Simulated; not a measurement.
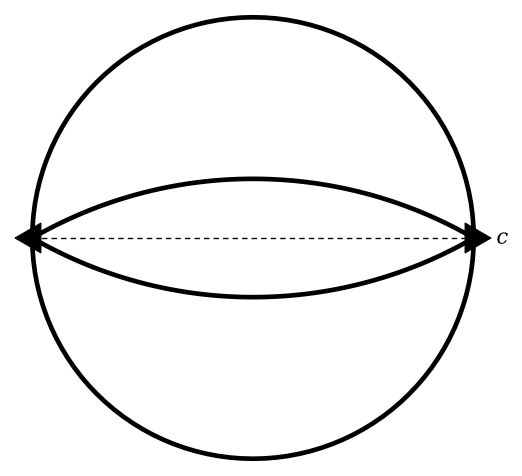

Stereographic projection: heavy lines are mirror planes (a heavy rim: a mirror in the plane of the page); lens, triangle, square and hexagon are 2-, 3-, 4- and 6-fold axes, a lens in an open square is −4, a triangle in an open hexagon −6; thin dashed diameters join the ends of axes that lie in the page; a small open circle marks inversion. The a axis points at the viewer. Computed from the symmetry operations of a computed or model structure of composition Cd2SeS.

Identify the point group and its elements.

Answer. 3m (C3v), order 6, trigonal system: one threefold axis, three mirror planes.

Which physical properties does it allow?

Answer. It is not centrosymmetric; polar, so pyroelectricity and piezoelectricity are allowed; it is not chiral.

Timing: the PBE single point behind this (16 atoms in its input) took 10 s on 4 threads (processor not recorded). The program was a development build.
